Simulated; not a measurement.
# Single-point calculation of ZrO2

System: ZrO2 (9 atoms in the cell).
Method: DFT PBE, scalar-relativistic, plane waves, PAW, no spin polarisation.

The structure derives from a Materials Project entry. It belongs to a series of runs on one base structure; here: band edges sought over the zone.

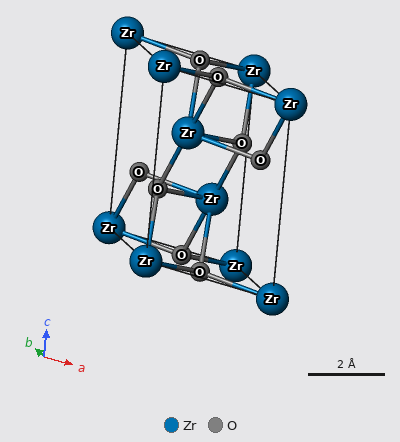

*The input geometry (ball-and-stick view of the cell of the calculation, seen slightly off an axis). An atom can appear more than once, as a periodic image.*

Near neighbours in the periodic cell (some may lie outside the picture): Zr has 8 O at 2.22 Å; O has 4 Zr at 2.22 Å.

Input file:
```yaml
crystal:
  lattice:
    - [0.0, 2.5579141815, -2.5579141815]
    - [5.115828363, 0.0, 0.0]
    - [-2.5579141815, -5.115828363, -2.5579141815]
  atoms:
    - { symbol: Zr, position: [1.0, 0.0, 1.0] }
    - { symbol: Zr, position: [0.3333333333, 0.3333333333, 0.6666666667] }
    - { symbol: Zr, position: [0.6666666667, 0.6666666667, 0.3333333333] }
    - { symbol: O, position: [0.1666666667, 0.4166666667, 0.3333333333] }
    - { symbol: O, position: [0.5, 0.75, 0.0] }
    - { symbol: O, position: [0.8333333333, 0.0833333333, 0.6666666667] }
    - { symbol: O, position: [0.8333333333, 0.5833333333, 0.6666666667] }
    - { symbol: O, position: [0.1666666667, 0.9166666667, 0.3333333333] }
    - { symbol: O, position: [0.5, 0.25, 0.0] }
basis:
  ecutwfc: 420
kpoints:
  mp_grid: { grid: [8, 8, 8] }
  band_path: { path: [VBM, CBM], npoints: 2 }
hamiltonian:
  xc: pbe
scf:
  occupations: { method: gaussian, width: 0.02 }
output:
  forces: true
  stress: true
  eigenvalues: true
checkpoint:
  read: start.run
  write: ck
  compress: false
  write_wavefunctions: false
  write_every: 100000
```

Launched with:
```bash
dft run input.yaml --threads 2 --pin off --max-ram 5120MiB --backend cpu --events-out ev --progress --plain --runs-dir out
```

The program's output:
```
Engine: dft, x86_64-unknown-linux-gnu
Pseudopotentials: kind: paw
Pseudopotential: Zr, paw, valence charge 12, recommended cutoff 420 eV (normal), Zr.paw
Pseudopotential: O, paw, valence charge 6, recommended cutoff 420 eV (normal), O.paw
Functional definition: PBE
  parameter kappa = 0.804
  parameter beta = 0.06672455060314922
  exchange = pbe_x(kappa = kappa, mu = beta*pi^2/3)
  correlation = pbe_c(beta = beta)
Crystal: 9 atoms, lattice volume = 100.417 Å³
Basis set: ecut = 420 eV, 1961 PW (Γ), exchange–correlation on 50×72×90 points (8 copies of the dense FFT grid, shifted against one another)
Bands: 45, of which v1, the nominal top of the filled ones, is band 36 counted from 1 (35 counted from 0)
Symmetry: 24 space group operations
Space group: Fm-3m (ITA 225), of the structure as read, at distance tolerance 4.6e-5 Å
k-points: 95 of 512
Non-local potential: Zr, projectors of the file, l = 0: 3, l = 1: 2, l = 2: 2, l = 3: 2
Non-local potential: O, projectors of the file, l = 0: 2, l = 1: 2, l = 2: 1
PAW form: soft (Blöchl's): semilocal exchange-correlation on the pseudo side does not see the compensation charge
PAW one-centre angular grid: Zr, 590 points (default); XC on 64 Gauss nodes
PAW one-centre angular grid: O, 110 points (default); XC on 64 Gauss nodes
Initial density: read from a saved state, or passed on in memory by an earlier SCF of this step, an earlier step, the calling program or the single point that the run made first
Initial wavefunctions: pseudopotential atomic-orbital guess
Functional: x = pbe(κ = 0.804, μ = 0.2195149727645171), c = pbe(β = 0.06672455060314922)
iter 1 solved again at ethr=3.82e-9 eV; its pass at ethr=3.10e-3 eV (dr2=2.75e-6 eV) is discarded
SCF iter   1: F=—  HF=-15971.460853 eV  |F-HF|=—  |Δ(HF+E_count)|=         —  Δρ=8.36e-7  dr2=5.09e-10  ethr=3.82e-9  ⟨swp⟩=4.5  Hψ=30641  notcnv=0
preconditioner: auto → Resta (q_TF=auto, 2.581 Å⁻¹)  ε∞=4.3  [insulator: Δε(μ)=3.317 eV  Ē_g=16.520 eV  σ=0.020 eV  W_gap=1.00  n_scr=34 (ndim 8)  ℏωp=30.1 eV  f_vac=0.025  D(μ)=0.00/eV (n_scr^D=0)  ε∞_Penn≈4.3]
SCF iter   2: F=-15971.460856 eV  HF=-15971.460856 eV  |F-HF|=1.67e-10  |Δ(HF+E_count)|=   3.28e-6  Δρ=2.94e-7  dr2=1.19e-10  ethr=1.00e-12  ⟨swp⟩=6.1  Hψ=13531  notcnv=0
SCF 1 converged in 2 iterations: F = -15971.460856 eV  dr2 = 1.19e-10
  greatest PAW one-centre occupation: 0.995 electrons in one spin orbital (limit 2), on the Zr atom at site 2 (counted from 0), in its partial waves of l = 0
NSCF: frozen V_eff on 46 k-points
NSCF: frozen V_eff on 46 k-points
NSCF: frozen V_eff on 46 k-points
NSCF: frozen V_eff on 28 k-points
NSCF: frozen V_eff on 14 k-points
NSCF: frozen V_eff on 23 k-points
NSCF: frozen V_eff on 17 k-points
NSCF: frozen V_eff on 16 k-points
NSCF: frozen V_eff on 15 k-points
NSCF: frozen V_eff on 4 k-points
NSCF: frozen V_eff on 3 k-points
NSCF: frozen V_eff on 10 k-points
NSCF: frozen V_eff on 4 k-points
NSCF: frozen V_eff on 3 k-points
NSCF: frozen V_eff on 10 k-points
NSCF: frozen V_eff on 4 k-points
NSCF: frozen V_eff on 3 k-points
NSCF: frozen V_eff on 3 k-points
SCF converged after 2 iterations
Free energy (F): -15971.460856 eV
Harris-Foulkes:  -15971.460856 eV  (|F-HF|=1.67e-10)
Internal energy: -15971.460856 eV  (E = F + TS)
E sigma→0 (E₀):  -15971.460856 eV
Fermi energy:    13.565406 eV
--- Per-component energies (eV) ---
  E_band       = -199.956988
  E_kinetic    = 2059.778341
  E_local      = -3455.018483  (includes V_loc(G=0)·N_el)
  E_nonlocal   = 513.304113
  E_hartree    = 1139.554880
  E_xc         = -935.308595
  E_vxc        = -1147.740822  (∫ρ·V_xc dr)
  E_paw        = -9806.135746  (= ΣΔE_a)
  E_vpaw       = -449.405171  (= ΣTr[D̂ρ^β])
  E_aug_tail   = 0.014957  (compensation charges beyond the density's cutoff)
  E_ewald      = -5487.650324
  E_smearing   = -0.000000  (= −TS)
  E_closure    = 0.000000  (closes the sum)
  Σ components = -15971.460856   (vs F -15971.460856, Δ=0.00e0)
--- Forces (eV/Å), atoms counted from 1 ---
  atom   1  Zr     0.00000000     0.00000000     0.00000000
  atom   2  Zr     0.00000000     0.00000000     0.00000000
  atom   3  Zr    -0.00000000    -0.00000000     0.00000000
  atom   4  O      0.00000802     0.00000000    -0.00000000
  atom   5  O      0.00000802     0.00000000    -0.00000000
  atom   6  O      0.00000802     0.00000000    -0.00000000
  atom   7  O     -0.00000802    -0.00000000     0.00000000
  atom   8  O     -0.00000802    -0.00000000     0.00000000
  atom   9  O     -0.00000802    -0.00000000     0.00000000
  max |Σ_I F_I| component: 1.04e-17 eV/Å
--- Stress (GPa, compression-positive) ---
        0.003033       0.000000       0.000000
        0.000000       0.003669      -0.000431
        0.000000      -0.000431       0.003669
  P = ⅓ Tr σ = 0.0035 GPa (0.035 kbar)
--- Band table (eV; the first three rows and the last of 95) ---
  k-point 0: bands = ["-36.2470", "-36.1930", "-36.1930", "-14.5236", "-14.5236", "-14.4703", "-14.4703", "-14.1749", "-14.1749", "-14.0640", "-14.0640", "-14.0640", "-6.2184", "-4.7128", "-4.7128", "-4.4118", "-4.4118", "-3.7137", "6.7631", "6.7631", "6.7631", "6.9909", "6.9909", "8.2640", "8.2640", "8.9582", "8.9582", "9.2934", "9.2934", "10.8266", "10.8266", "11.2710", "11.2710", "11.3791", "11.3792", "11.3792", "15.2240", "15.2240", "15.8085", "15.8085", "16.5714", "16.5714", "18.1993", "18.1993", "18.3740"]
  k-point 1: bands = ["-36.2451", "-36.1973", "-36.1907", "-14.6152", "-14.5189", "-14.4242", "-14.3941", "-14.1958", "-14.1523", "-14.0947", "-14.0697", "-14.0657", "-6.1536", "-4.7637", "-4.7370", "-4.4514", "-4.3405", "-3.7619", "6.6704", "6.8021", "6.8115", "6.8918", "7.1925", "8.3362", "8.4300", "8.8161", "8.8655", "9.1109", "9.7338", "10.5606", "10.7060", "11.1862", "11.2125", "11.2396", "11.3896", "11.5791", "15.2872", "15.3443", "15.7084", "15.8759", "16.5598", "16.5689", "17.9349", "18.4047", "18.4769"]
  k-point 2: bands = ["-36.2396", "-36.2038", "-36.1897", "-14.6889", "-14.5249", "-14.3272", "-14.3127", "-14.2126", "-14.1776", "-14.1301", "-14.0880", "-14.0710", "-5.9724", "-4.9057", "-4.8012", "-4.4391", "-4.2631", "-3.8910", "6.3600", "6.9072", "6.9550", "7.2575", "7.2588", "8.3409", "8.5287", "8.7980", "8.8157", "9.3365", "9.9408", "10.0949", "10.5594", "10.7916", "10.8901", "11.3013", "11.4152", "11.7831", "15.4335", "15.6318", "15.6612", "15.8334", "16.5144", "16.5640", "17.7250", "18.5112", "18.7001"]
  k-point 94: bands = ["-36.2002", "-36.2002", "-36.1894", "-14.6608", "-14.6608", "-14.5007", "-14.5007", "-14.2309", "-14.2267", "-14.2267", "-14.1464", "-14.1464", "-5.0813", "-5.0813", "-4.5213", "-4.5213", "-4.2015", "-4.2015", "7.2302", "7.3096", "7.5309", "7.5309", "7.9884", "7.9884", "8.7768", "8.7768", "9.5558", "9.5558", "9.9987", "9.9987", "10.1350", "10.1350", "10.5482", "10.6824", "10.6824", "11.7096", "15.8953", "15.8953", "16.0594", "16.0594", "16.2832", "16.4115", "17.8656", "17.8656", "18.0637"]
```

Key numbers:

| quantity | value |
| --- | --- |
| outcome | converged |
| space group (tolerance 0.01 Å) | Fm-3m (225) |
| electrons treated | 72 |
| free energy | −15971.4609 eV |
| Fermi energy | 13.565 eV |
| gap on the k-point mesh | 3.32 eV |
| gap on the band path | 3.32 eV |
| pressure | 0.00 GPa |
| largest force (length of the vector) | under 0.001 eV/Å |
| hardware | 2 threads of AMD EPYC (Zen 5), 32 GiB of memory available, shared host |
| wall time | 7.4 s (CPU time 14 s) |
| peak memory | 0.64 GiB |
